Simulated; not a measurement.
**Sr2SnO4: elastic constants**

The task, for Sr2SnO4: get the elastic tensor.

The COD entry's cell or inner coordinates are ideal or old and differ from later refinements, so a difference from it is no clean test against experiment.

Computed with an electronic-structure code (DFT PBE, scalar-relativistic, plane waves, PAW, unless a step's input says otherwise).

1 further run of the same task is left out (set aside as unsound or not needed).

**What was measured.**

From “High-Pressure Behavior of Ca2SnO4, Sr2SnO4, and Zn2SnO4”, 2024, pmc:10823467, for a powder of Sr2SnO4 at 300 K: bulk modulus 122 ± 1 GPa.

How close the calculation comes is told below.

## 1. The structure to begin with

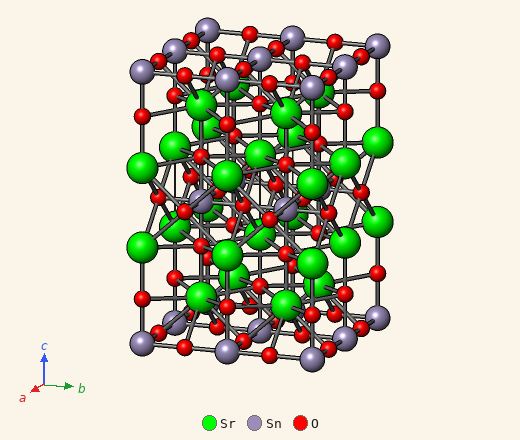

Start, viewed slightly off an axis; strontium green, tin purple, oxygen red. 2×2×1 cells are drawn. Atoms on the faces are drawn again on the opposite ones. The cell drawn here is the conventional one.

Structure file:

```cif
data_structure
_symmetry_space_group_name_H-M 'I4/mmm'
_symmetry_Int_Tables_number 139
_cell_length_a 4.1142
_cell_length_b 4.1142
_cell_length_c 12.6657
_cell_angle_alpha 90.000
_cell_angle_beta 90.000
_cell_angle_gamma 90.000
_cell_volume 214.38
loop_
_atom_site_label
_atom_site_type_symbol
_atom_site_symmetry_multiplicity
_atom_site_Wyckoff_symbol
_atom_site_fract_x
_atom_site_fract_y
_atom_site_fract_z
_atom_site_occupancy
Sr1 Sr 4 e 0.00000 0.00000 0.35381 1
Sn1 Sn 2 a 0.00000 0.00000 0.00000 1
O1 O 4 e 0.00000 0.00000 0.16423 1
O2 O 4 c 0.50000 0.00000 0.00000 1
```

It is the result of an earlier relaxation at this level (volume 15.31 Å³/atom; gap on the mesh: 2.61 eV).

## 2. Elastic constants, atoms relaxed

The input, input.yaml:

```yaml
crystal:
  lattice:
    - [-2.0570775265, 2.0570775265, 6.3328566106]
    - [2.0570775265, -2.0570775265, 6.3328566106]
    - [2.0570775265, 2.0570775265, -6.3328566106]
  atoms:
    - { symbol: Sr, position: [0.3538117431, 0.3538117431, 0.0] }
    - { symbol: Sr, position: [0.6461882569, 0.6461882569, 0.0] }
    - { symbol: Sn, position: [0.0, 0.0, 0.0] }
    - { symbol: O, position: [0.1642252188, 0.1642252188, 0.0] }
    - { symbol: O, position: [0.8357747812, 0.8357747812, 0.0] }
    - { symbol: O, position: [0.0, 0.5, 0.5] }
    - { symbol: O, position: [0.5, 0.0, 0.5] }
basis:
  ecutwfc: 420
kpoints:
  mp_grid: { grid: [4, 4, 4] }
hamiltonian:
  xc: pbe
scf:
  occupations: { method: fixed }
output:
  forces: true
  stress: true
  eigenvalues: true
elastic:
  mode: relaxed_ion
  stencil: two_point
```

Started as:

```
$ dft run input.yaml --threads 1 --pin off --max-ram 2560MiB --backend cpu --events-out ev --progress --plain --runs-dir out
```

Log:

```text
Warning: RAYON_NUM_THREADS=1 ignored (pool sized by the plan → 1); use --threads N
Engine: dft, aarch64-unknown-linux-gnu
Pseudopotentials: kind: paw
Pseudopotential: Sr, paw, valence charge 10, recommended cutoff 420 eV (normal), Sr.paw
Pseudopotential: Sn, paw, valence charge 14, recommended cutoff 420 eV (normal), Sn.paw
Pseudopotential: O, paw, valence charge 6, recommended cutoff 420 eV (normal), O.paw
Functional definition: PBE
  parameter kappa = 0.804
  parameter beta = 0.06672455060314922
  exchange = pbe_x(kappa = kappa, mu = beta*pi^2/3)
  correlation = pbe_c(beta = beta)
Crystal: 7 atoms, lattice volume = 107.192 Å³
Basis set: ecut = 420 eV, 2113 PW (Γ), exchange–correlation on 96×96×96 points (8 copies of the dense FFT grid, shifted against one another)
Bands: 36, of which v1, the nominal top of the filled ones, is band 29 counted from 1 (28 counted from 0)
Symmetry: 16 space group operations
Space group: I4/mmm (ITA 139), of the structure as read, at distance tolerance 4.8e-5 Å
k-points: 13 of 64
Non-local potential: Sr, projectors of the file, l = 0: 3, l = 1: 2, l = 2: 2
Non-local potential: Sn, projectors of the file, l = 0: 2, l = 1: 2, l = 2: 2, l = 3: 2
Non-local potential: O, projectors of the file, l = 0: 2, l = 1: 2, l = 2: 1
PAW form: soft (Blöchl's): semilocal exchange-correlation on the pseudo side does not see the compensation charge
PAW one-centre angular grid: Sr, 110 points (default); XC on 64 Gauss nodes
PAW one-centre angular grid: Sn, 590 points (default); XC on 64 Gauss nodes
PAW one-centre angular grid: O, 110 points (default); XC on 64 Gauss nodes
Initial density: superposition of atomic densities (neutral atoms: chi_scale 0, normalization atom), corrected by the library's trained network
Initial wavefunctions: pseudopotential atomic-orbital guess
Functional: x = pbe(κ = 0.804, μ = 0.2195149727645171), c = pbe(β = 0.06672455060314922)
SCF iter   1: F=—  HF=-15389.012705 eV  |F-HF|=—  |Δ(HF+E_count)|=         —  Δρ=1.57e-3  dr2=3.68e-3  ethr=1.77e-3  ⟨swp⟩=5.6  Hψ=2082  notcnv=0  defer=58
preconditioner: auto → Resta (q_TF=auto, 2.463 Å⁻¹)  ε∞=3.4  [insulator: Δε(μ)=2.616 eV  Ē_g=16.878 eV  n_scr=32 (ndim 8)  ℏωp=26.4 eV  f_vac=0.028  ε∞_Penn≈3.4]
SCF iter   2: F=—  HF=-15389.014046 eV  |F-HF|=—  |Δ(HF+E_count)|=   1.34e-3  Δρ=9.66e-4  dr2=7.13e-4  ethr=6.34e-6  ⟨swp⟩=3.4  Hψ=1048  notcnv=0  defer=65
SCF iter   3: F=—  HF=-15389.014096 eV  |F-HF|=—  |Δ(HF+E_count)|=   4.98e-5  Δρ=3.44e-4  dr2=2.00e-4  ethr=1.23e-6  ⟨swp⟩=2.0  Hψ=601  notcnv=0  defer=65
SCF iter   4: F=—  HF=-15389.014192 eV  |F-HF|=—  |Δ(HF+E_count)|=   9.58e-5  Δρ=1.89e-4  dr2=3.74e-5  ethr=3.45e-7  ⟨swp⟩=2.2  Hψ=640  notcnv=0  defer=65
SCF iter   5: F=—  HF=-15389.014325 eV  |F-HF|=—  |Δ(HF+E_count)|=   1.34e-4  Δρ=5.35e-5  dr2=2.74e-6  ethr=6.44e-8  ⟨swp⟩=2.0  Hψ=704  notcnv=0  defer=53
SCF iter   6: F=—  HF=-15389.014422 eV  |F-HF|=—  |Δ(HF+E_count)|=   9.68e-5  Δρ=2.07e-5  dr2=4.64e-7  ethr=4.72e-9  ⟨swp⟩=2.2  Hψ=640  notcnv=0  defer=43
SCF iter   7: F=—  HF=-15389.014422 eV  |F-HF|=—  |Δ(HF+E_count)|=   1.53e-7  Δρ=4.13e-6  dr2=2.32e-8  ethr=8.00e-10  ⟨swp⟩=2.8  Hψ=831  notcnv=0  defer=43
SCF iter   8: F=—  HF=-15389.014422 eV  |F-HF|=—  |Δ(HF+E_count)|=   6.06e-9  Δρ=1.06e-6  dr2=1.23e-9  ethr=4.00e-11  ⟨swp⟩=2.1  Hψ=773  notcnv=0  defer=43
SCF iter   9: F=—  HF=-15389.014422 eV  |F-HF|=—  |Δ(HF+E_count)|=   1.09e-9  Δρ=2.33e-7  dr2=6.21e-11  ethr=2.12e-12  ⟨swp⟩=2.0  Hψ=787  notcnv=0  defer=43
SCF iter  10: F=—  HF=-15389.014422 eV  |F-HF|=—  |Δ(HF+E_count)|=  1.00e-10  Δρ=4.53e-8  dr2=2.84e-12  ethr=1.07e-13 (applied; sched 1.00e-12)  ⟨swp⟩=2.0  Hψ=733  notcnv=0  defer=43
SCF iter  11: F=—  HF=-15389.014422 eV  |F-HF|=—  |Δ(HF+E_count)|=    0.00e0  Δρ=3.22e-8  dr2=1.01e-12  ethr=4.90e-15 (applied; sched 1.00e-12)  ⟨swp⟩=2.0  Hψ=709  notcnv=0  defer=43
SCF iter  12: F=—  HF=-15389.014422 eV  |F-HF|=—  |Δ(HF+E_count)|=    0.00e0  Δρ=1.97e-8  dr2=3.65e-13  ethr=1.74e-15 (applied; sched 1.00e-12)  ⟨swp⟩=2.1  Hψ=714  notcnv=0  defer=43
SCF iter  13: F=-15389.014422 eV  HF=-15389.014422 eV  |F-HF|=1.82e-12  |Δ(HF+E_count)|=  1.82e-12  Δρ=4.51e-9  dr2=2.23e-14  ethr=1.00e-12  ⟨swp⟩=14.4  Hψ=2985  notcnv=0
SCF 1 converged in 13 iterations: F = -15389.014422 eV  dr2 = 2.23e-14
relax step   1: F+E_penalty+E_count = -15389.01442200 eV  Δ(F+E_penalty+E_count) = +0.000e0 eV  max|allowed force component| = 3.129e-4 eV/Å  Δτ_max = 0.0000 Å  (13 SCF iters, accepted)
[... from here on, the SCF cycles and remarks between the steps are left out ...]
relax step   2: F+E_penalty+E_count = -15389.01442199 eV  Δ(F+E_penalty+E_count) = +1.802e-8 eV  max|allowed force component| = 5.447e-4 eV/Å  Δτ_max = 0.0001 Å  (10 SCF iters, rejected (line search))
relax step   3: F+E_penalty+E_count = -15389.01442201 eV  Δ(F+E_penalty+E_count) = -6.565e-9 eV  max|allowed force component| = 1.005e-4 eV/Å  Δτ_max = 0.0000 Å  (8 SCF iters, accepted)
relax step   4: F+E_penalty+E_count = -15389.01442201 eV  Δ(F+E_penalty+E_count) = -7.694e-10 eV  max|allowed force component| = 1.421e-5 eV/Å  Δτ_max = 0.0000 Å  (8 SCF iters, accepted)
relax step   1: F+E_penalty+E_count = -15389.01406257 eV  Δ(F+E_penalty+E_count) = +0.000e0 eV  max|allowed force component| = 7.757e-3 eV/Å  Δτ_max = 0.0000 Å  (13 SCF iters, accepted)
relax step   2: F+E_penalty+E_count = -15389.01406838 eV  Δ(F+E_penalty+E_count) = -5.806e-6 eV  max|allowed force component| = 4.713e-5 eV/Å  Δτ_max = 0.0006 Å  (9 SCF iters, accepted)
relax step   1: F+E_penalty+E_count = -15389.01415759 eV  Δ(F+E_penalty+E_count) = +0.000e0 eV  max|allowed force component| = 7.633e-3 eV/Å  Δτ_max = 0.0000 Å  (13 SCF iters, accepted)
relax step   2: F+E_penalty+E_count = -15389.01416325 eV  Δ(F+E_penalty+E_count) = -5.661e-6 eV  max|allowed force component| = 5.475e-5 eV/Å  Δτ_max = 0.0006 Å  (10 SCF iters, accepted)
relax step   3: F+E_penalty+E_count = -15389.01416325 eV  Δ(F+E_penalty+E_count) = -2.510e-10 eV  max|allowed force component| = 6.495e-8 eV/Å  Δτ_max = 0.0000 Å  (10 SCF iters, accepted)
relax step   1: F+E_penalty+E_count = -15389.01394529 eV  Δ(F+E_penalty+E_count) = +0.000e0 eV  max|allowed force component| = 2.874e-2 eV/Å  Δτ_max = 0.0000 Å  (12 SCF iters, accepted)
relax step   2: F+E_penalty+E_count = -15389.01400184 eV  Δ(F+E_penalty+E_count) = -5.655e-5 eV  max|allowed force component| = 2.393e-4 eV/Å  Δτ_max = 0.0015 Å  (10 SCF iters, accepted)
relax step   3: F+E_penalty+E_count = -15389.01400184 eV  Δ(F+E_penalty+E_count) = -6.123e-9 eV  max|allowed force component| = 4.673e-6 eV/Å  Δτ_max = 0.0000 Å  (8 SCF iters, accepted)
relax step   1: F+E_penalty+E_count = -15389.01394468 eV  Δ(F+E_penalty+E_count) = +0.000e0 eV  max|allowed force component| = 2.824e-2 eV/Å  Δτ_max = 0.0000 Å  (11 SCF iters, accepted)
relax step   2: F+E_penalty+E_count = -15389.01400009 eV  Δ(F+E_penalty+E_count) = -5.541e-5 eV  max|allowed force component| = 6.592e-4 eV/Å  Δτ_max = 0.0015 Å  (10 SCF iters, accepted)
relax step   3: F+E_penalty+E_count = -15389.01400011 eV  Δ(F+E_penalty+E_count) = -2.441e-8 eV  max|allowed force component| = 9.237e-6 eV/Å  Δτ_max = 0.0000 Å  (8 SCF iters, accepted)
relax step   1: F+E_penalty+E_count = -15389.01428848 eV  Δ(F+E_penalty+E_count) = +0.000e0 eV  max|allowed force component| = 7.530e-3 eV/Å  Δτ_max = 0.0000 Å  (12 SCF iters, accepted)
relax step   2: F+E_penalty+E_count = -15389.01430650 eV  Δ(F+E_penalty+E_count) = -1.802e-5 eV  max|allowed force component| = 2.397e-3 eV/Å  Δτ_max = 0.0022 Å  (11 SCF iters, accepted)
relax step   3: F+E_penalty+E_count = -15389.01430814 eV  Δ(F+E_penalty+E_count) = -1.642e-6 eV  max|allowed force component| = 1.206e-3 eV/Å  Δτ_max = 0.0005 Å  (10 SCF iters, accepted)
relax step   4: F+E_penalty+E_count = -15389.01430947 eV  Δ(F+E_penalty+E_count) = -1.328e-6 eV  max|allowed force component| = 7.151e-5 eV/Å  Δτ_max = 0.0007 Å  (11 SCF iters, accepted)
relax step   5: F+E_penalty+E_count = -15389.01430947 eV  Δ(F+E_penalty+E_count) = -6.061e-9 eV  max|allowed force component| = 1.053e-4 eV/Å  Δτ_max = 0.0001 Å  (8 SCF iters, accepted)
relax step   6: F+E_penalty+E_count = -15389.01430947 eV  Δ(F+E_penalty+E_count) = +1.795e-9 eV  max|allowed force component| = 1.405e-4 eV/Å  Δτ_max = 0.0000 Å  (8 SCF iters, rejected (line search))
relax step   7: F+E_penalty+E_count = -15389.01430947 eV  Δ(F+E_penalty+E_count) = -1.186e-9 eV  max|allowed force component| = 1.428e-6 eV/Å  Δτ_max = 0.0000 Å  (9 SCF iters, accepted)
relax step   1: F+E_penalty+E_count = -15389.01428848 eV  Δ(F+E_penalty+E_count) = +0.000e0 eV  max|allowed force component| = 7.530e-3 eV/Å  Δτ_max = 0.0000 Å  (12 SCF iters, accepted)
relax step   2: F+E_penalty+E_count = -15389.01430944 eV  Δ(F+E_penalty+E_count) = -2.096e-5 eV  max|allowed force component| = 2.524e-4 eV/Å  Δτ_max = 0.0028 Å  (11 SCF iters, accepted)
relax step   3: F+E_penalty+E_count = -15389.01430947 eV  Δ(F+E_penalty+E_count) = -2.958e-8 eV  max|allowed force component| = 4.892e-5 eV/Å  Δτ_max = 0.0001 Å  (8 SCF iters, accepted)
relax step   1: F+E_penalty+E_count = -15389.01421815 eV  Δ(F+E_penalty+E_count) = +0.000e0 eV  max|allowed force component| = 2.043e-5 eV/Å  Δτ_max = 0.0000 Å  (11 SCF iters, accepted)
relax step   1: F+E_penalty+E_count = -15389.01421815 eV  Δ(F+E_penalty+E_count) = +0.000e0 eV  max|allowed force component| = 2.046e-5 eV/Å  Δτ_max = 0.0000 Å  (11 SCF iters, accepted)
iter 1 solved again at ethr=1.39e-11 eV; its pass at ethr=3.10e-3 eV (dr2=8.06e-9 eV) is discarded
SCF iter   1: F=—  HF=-15389.014085 eV  |F-HF|=—  |Δ(HF+E_count)|=         —  Δρ=4.36e-6  dr2=7.72e-9  ethr=1.39e-11  ⟨swp⟩=2.4  Hψ=2520  notcnv=0  defer=54
SCF iter   2: F=—  HF=-15389.014218 eV  |F-HF|=—  |Δ(HF+E_count)|=   1.34e-4  Δρ=2.78e-6  dr2=5.19e-9  ethr=1.33e-11  ⟨swp⟩=3.4  Hψ=1606  notcnv=0  defer=54
SCF iter   3: F=—  HF=-15389.014218 eV  |F-HF|=—  |Δ(HF+E_count)|=  2.26e-10  Δρ=1.42e-6  dr2=9.05e-10  ethr=8.94e-12  ⟨swp⟩=2.0  Hψ=735  notcnv=0  defer=54
SCF iter   4: F=—  HF=-15389.014218 eV  |F-HF|=—  |Δ(HF+E_count)|=  4.64e-10  Δρ=1.00e-6  dr2=4.05e-10  ethr=1.56e-12  ⟨swp⟩=1.0  Hψ=607  notcnv=0  defer=54
SCF iter   5: F=—  HF=-15389.014218 eV  |F-HF|=—  |Δ(HF+E_count)|=  2.53e-10  Δρ=7.49e-7  dr2=2.27e-10  ethr=6.99e-13 (applied; sched 1.00e-12)  ⟨swp⟩=1.0  Hψ=607  notcnv=0  defer=54
SCF iter   6: F=—  HF=-15389.014218 eV  |F-HF|=—  |Δ(HF+E_count)|=  7.28e-11  Δρ=6.61e-7  dr2=1.74e-10  ethr=3.91e-13 (applied; sched 1.00e-12)  ⟨swp⟩=1.0  Hψ=607  notcnv=0  defer=54
SCF iter   7: F=—  HF=-15389.014218 eV  |F-HF|=—  |Δ(HF+E_count)|=  9.46e-11  Δρ=5.42e-7  dr2=1.18e-10  ethr=2.99e-13 (applied; sched 1.00e-12)  ⟨swp⟩=1.0  Hψ=607  notcnv=0  defer=54
SCF iter   8: F=—  HF=-15389.014218 eV  |F-HF|=—  |Δ(HF+E_count)|=  9.28e-11  Δρ=3.81e-7  dr2=5.95e-11  ethr=2.03e-13 (applied; sched 1.00e-12)  ⟨swp⟩=1.0  Hψ=607  notcnv=0  defer=54
SCF iter   9: F=—  HF=-15389.014218 eV  |F-HF|=—  |Δ(HF+E_count)|=  4.91e-11  Δρ=2.53e-7  dr2=2.64e-11  ethr=1.03e-13 (applied; sched 1.00e-12)  ⟨swp⟩=1.0  Hψ=607  notcnv=0  defer=54
SCF iter  10: F=-15389.014218 eV  HF=-15389.014218 eV  |F-HF|=3.64e-12  |Δ(HF+E_count)|=  4.00e-11  Δρ=7.49e-9  dr2=2.87e-14  ethr=1.00e-12  ⟨swp⟩=5.0  Hψ=3354  notcnv=0
SCF 36 converged in 10 iterations: F = -15389.014218 eV  dr2 = 2.87e-14
SCF converged after 10 iterations
Free energy (F): -15389.014422 eV
Harris-Foulkes:  -15389.014422 eV  (|F-HF|=0.00e0)
Internal energy: -15389.014422 eV  (E = F + TS)
E sigma→0 (E₀):  -15389.014422 eV
Fermi energy:    8.231716 eV
--- Per-component energies (eV) ---
  E_band       = -205.085566
  E_kinetic    = 1382.828982
  E_local      = -3781.549231  (includes V_loc(G=0)·N_el)
  E_nonlocal   = 566.430919
  E_hartree    = 1511.292374
  E_xc         = -1025.174137
  E_vxc        = -798.909097  (∫ρ·V_xc dr)
  E_paw        = -10168.906894  (= ΣΔE_a)
  E_vpaw       = -596.481660  (= ΣTr[D̂ρ^β])
  E_aug_tail   = 0.009776  (compensation charges beyond the density's cutoff)
  E_ewald      = -3873.946211
  E_smearing   = -0.000000  (= −TS)
  E_closure    = 0.000000  (closes the sum)
  Σ components = -15389.014422   (vs F -15389.014422, Δ=0.00e0)
--- Forces (eV/Å), atoms counted from 1 ---
  atom   1  Sr     0.00000000    -0.00000000    -0.00000796
  atom   2  Sr     0.00000000     0.00000000     0.00000796
  atom   3  Sn    -0.00000000     0.00000000     0.00000000
  atom   4  O      0.00000000     0.00000000     0.00001415
  atom   5  O      0.00000000    -0.00000000    -0.00001415
  atom   6  O      0.00000000     0.00000000     0.00000000
  atom   7  O      0.00000000     0.00000000     0.00000000
  max |Σ_I F_I| component: 1.73e-18 eV/Å
--- Stress (GPa, compression-positive) ---
       -0.005466       0.000000       0.000000
        0.000000      -0.005466       0.000000
       -0.000000       0.000000       0.007839
  P = ⅓ Tr σ = -0.0010 GPa (-0.010 kbar)
--- Band table (eV; the first three rows and the last of 13) ---
  k-point 0: bands = ["-24.5676", "-24.5133", "-12.3331", "-12.0348", "-11.4455", "-11.3755", "-11.3755", "-9.3971", "-7.7339", "-7.6438", "-6.7160", "-6.5750", "-6.5750", "-6.5208", "-6.5208", "-6.0177", "-5.4432", "3.3710", "3.3710", "4.7285", "5.1474", "6.5689", "6.8978", "6.8978", "7.4683", "7.4683", "7.4914", "7.8565", "7.8565", "10.8409", "12.8753", "13.5407", "14.3670", "15.2309", "15.2309", "15.2608"]
[... 3 lines left out ...]
--- Elastic constants: 4 strain directions × 2 members + reference (group order 16) ---
  dense FFT box of the reference and of every strained cell: 48×48×48
  strains applied: 11, 33, 23, 12; error gains: componentwise 1.00 (the most a stress slope's error grows in a printed constant), spectral 1.41 (1 for all six strains in a standard setting)
  reference relaxed by the batch: 4 steps; max|allowed force component| 3.13e-4 eV/Å at the deck's positions, 1.42e-5 at the last accepted step, 1.41e-5 by the solve of record
  largest displacement 1.6e-5 Å; the constants are those of the deck's cell at these positions:
  atoms:
    - { symbol: Sr, position: [0.35381277334520134, 0.35381277334520134, -1.9077899610228465e-36] }
    - { symbol: Sr, position: [0.6461872266547986, 0.6461872266547986, -1.7249294769539044e-36] }
    - { symbol: Sn, position: [-3.821488916962878e-23, -3.821488916962717e-23, 1.2008382681491686e-36] }
    - { symbol: O, position: [0.16422648461680528, 0.16422648461680528, 5.036826726363271e-37] }
    - { symbol: O, position: [0.8357735153831949, 0.8357735153831949, 4.52253161491937e-37] }
    - { symbol: O, position: [-3.821488916962879e-23, 0.5, 0.5] }
    - { symbol: O, position: [0.5, -3.821488916962662e-23, 0.5] }
  C = ∂σ_k/∂η_j (tension-positive GPa; Voigt order 11 22 33 23 13 12):
       202.797     41.711     72.156      0.000      0.000     -0.000
        41.711    202.797     72.156     -0.000      0.000     -0.000
        72.124     72.124    221.264      0.000      0.000      0.000
         0.000      0.000      0.000     58.507      0.000      0.000
         0.000      0.000     -0.000      0.000     58.507     -0.000
         0.000      0.000      0.000      0.000      0.000     53.632
  reference stress σ⁰ (GPa):      0.005      0.005     -0.008     -0.000      0.000     -0.000
  C* (energy form; C + prestress term) asymmetry max|C*_kj − C*_jk| = 4.557e-2 GPa — a small one proves nothing (zero by symmetry where the batch's group is 432, −43m or m−3m); a large one is finite-difference/SCF noise where every solve meets its electron count
  moduli (Voigt/Reuss/Hill, GPa): K = 110.98/109.65/110.32   G = 63.52/62.12/62.82   E = 158.40   ν = 0.261
  mechanically stable: yes (min eigenvalue of sym C = 53.63 GPa)
  strain η (Voigt 11):  stress-route row diagonal C_11 = 202.80 GPa, energy-path curvature d²(F+E_count+ΔE)/dδ²/Ω₀ = 204.56 GPa
         δ    σ_11 (GPa)             F (eV)   n_scf  n_hpsi   n_pw
    -2.000e-3      -0.4044      -15389.0140684      10   12152   2116   relax 2 steps, max|allowed force component| 4.71e-5 eV/Å
     2.000e-3       0.4068      -15389.0141632      10   12171   2120   relax 3 steps, max|allowed force component| 6.50e-8 eV/Å
  strain η (Voigt 33):  stress-route row diagonal C_33 = 221.26 GPa, energy-path curvature d²(F+E_count+ΔE)/dδ²/Ω₀ = 223.51 GPa
         δ    σ_33 (GPa)             F (eV)   n_scf  n_hpsi   n_pw
    -2.000e-3      -0.4532      -15389.0140018      10    8775   2113   relax 3 steps, max|allowed force component| 4.67e-6 eV/Å
     2.000e-3       0.4319      -15389.0140001      10    9007   2120   relax 3 steps, max|allowed force component| 9.24e-6 eV/Å
  strain η (Voigt 23):  stress-route row diagonal C_44 = 58.51 GPa, energy-path curvature d²(F+E_count+ΔE)/dδ²/Ω₀ = 59.24 GPa
         δ    σ_23 (GPa)             F (eV)   n_scf  n_hpsi   n_pw
    -2.000e-3      -0.1170      -15389.0143095      10   16196   2116   relax 7 steps, max|allowed force component| 1.43e-6 eV/Å
     2.000e-3       0.1170      -15389.0143095      10   16298   2116   relax 3 steps, max|allowed force component| 4.89e-5 eV/Å
  strain η (Voigt 12):  stress-route row diagonal C_66 = 53.63 GPa, energy-path curvature d²(F+E_count+ΔE)/dδ²/Ω₀ = 53.49 GPa
         δ    σ_12 (GPa)             F (eV)   n_scf  n_hpsi   n_pw
    -2.000e-3      -0.1073      -15389.0142182      10   12268   2120   relax 1 steps, max|allowed force component| 2.04e-5 eV/Å
     2.000e-3       0.1073      -15389.0142182      10   12267   2120   relax 1 steps, max|allowed force component| 2.05e-5 eV/Å
```

It took 3.3 min on 1 thread of Arm Neoverse V1, shared host; peak memory 0.47 GiB.

What follows for a polycrystal (Hill averages; density 5.545 g/cm³):

| quantity | value |
| --- | --- |
| bulk modulus B | 110.3 GPa |
| shear modulus G | 62.8 GPa |
| B/G | 1.76 |
| universal anisotropy index | 0.12 |
| sound speeds v_l, v_t | 5916, 3366 m/s |
| Debye temperature Θ | 449 K |

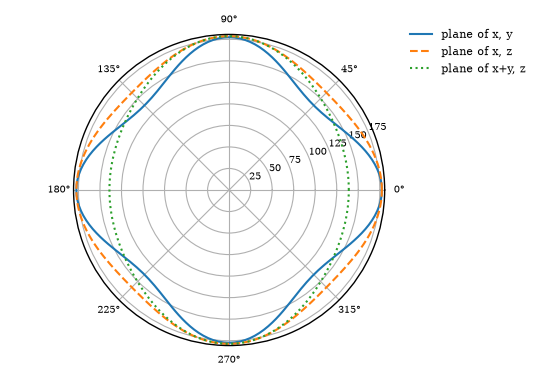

Young's modulus (GPa, as the radius) by direction in planes through the Cartesian axes; the angle runs from the first direction named to the second, and planes that repeat another are left out.

## 3. Results

```
                    quantity             value
 C11, C12, C44 (relaxed-ion)   203, 42, 59 GPa
 C33, C13, C66 (relaxed-ion)   221, 72, 54 GPa
B, G, E (Hill) (relaxed-ion)  110, 63, 158 GPa
 Poisson ratio (relaxed-ion)              0.26
           Debye temperature             449 K
```

In words: The tensor is positive definite (least eigenvalue 54 GPa), so the crystal resists every homogeneous strain. By Pugh's rule of thumb B/G = 1.76 (at 1.75) points to a borderline solid (a rule drawn from metals; insulators like this are brittle in practice); Young's modulus ranges from about 139 to 179 GPa with direction. A measured bulk modulus of Sr2SnO4 is 122 GPa (300 K; powder; “High-Pressure Behavior of Ca2SnO4, Sr2SnO4, and Zn2SnO4”, 2024, pmc:10823467); the calculated 110 GPa misses it by -9.6 %. The run is for a static lattice at zero temperature.
